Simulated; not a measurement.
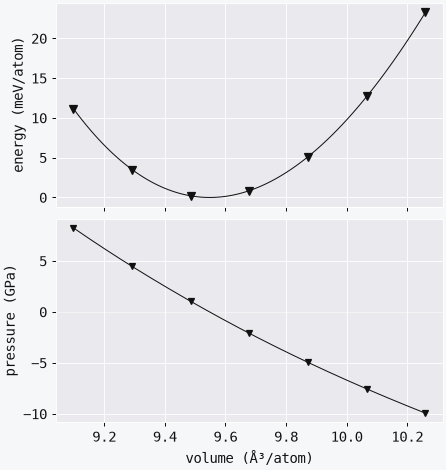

Energy and pressure against volume for MgB₂, space group P6/mmm (No. 191).

A third-order Birch–Murnaghan fit gives V0 = 9.55 Å³/atom, B0 = 157 GPa and B′ = 3.6. The energy is 11.14 meV/atom at volume 9.10 Å³/atom and 23.31 meV/atom at 10.26 Å³/atom; the lowest computed point is at volume 9.49 Å³/atom (0.20 meV/atom), and no other minimum shows. The pressure falls from 8.25 GPa at volume 9.10 Å³/atom to −9.93 GPa at 10.26 Å³/atom, and changes sign near 9.55 Å³/atom.

Calculation: plane-wave DFT, no spin polarisation; energies at scaled volumes of the given cell, shape and fractions fixed, counted from the fit's minimum, third-order Birch-Murnaghan fit. Level: r2SCAN.

- k mesh: 10×10×8
- occupations: Fermi–Dirac
- smearing width: 0.05 eV
- potentials: built-in PAW
- wave cutoff: 500 eV
- density cutoff: 2000 eV

Cell as given: a = 3.085 Å, b = 3.085 Å, c = 3.523 Å, α = 90.00°, β = 90.00°, γ = 120.00°; 3 atoms.

Note: shape and atomic fractions are frozen while scaling, which makes layered, chain and framework solids too stiff.

Timing: a run of the r2SCAN equation of state behind this (3 atoms in its input) needed 16 s (wall time) on one thread of Intel Xeon at 2.3 GHz. The host was shared with other jobs. The program was a development build.
